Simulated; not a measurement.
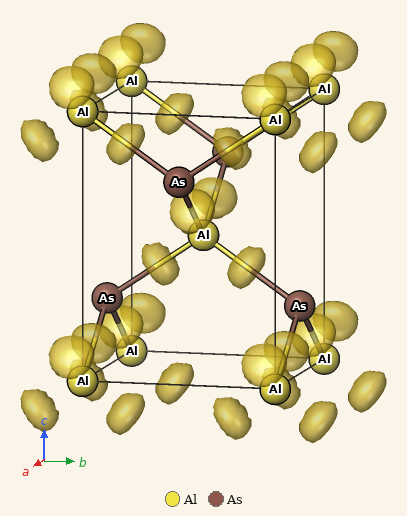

*AlAs. Isosurface of the ELF at 0.85 (yellow), seen slightly off an axis. Core shells and regions of very low density are left out. Sticks mark near contacts.*

Space group Imm2; a structure from a database of computed crystals, not necessarily the ambient phase; changed on purpose from its base cell (uniaxial strain along a, b, c and atoms relaxed: +2.0 %).

These are results of DFT PBE, scalar-relativistic, plane waves, PAW, not measurements.

In a PAW calculation such maps are meaningful between the atoms, not at the nuclei.

Q: Where are the electrons localised?

A: The ELF exceeds this value in eight regions between bonded Al–As atoms (shared pairs), counted in one cell of 4 atoms. Any copies at cell faces, edges or corners count once. Profiles from the grid: Al–As (2.48 Å): the ELF peaks at about 0.95 between the atoms; a covalent bond.

Q: Does the calculation make it a metal, or give it a gap?

A: It is gapped, with a Kohn–Sham gap of 1.4 eV on the k-point mesh (the band edges may lie off the mesh, which would make the gap smaller).

Run time: the PBE cell relaxation behind this (4 atoms in its input) needed 37 s of wall time on one thread of Intel Xeon 6975P-C (Granite Rapids), with a peak memory of 0.49 GiB. The host was shared, so the time is rough. The program was a development build.
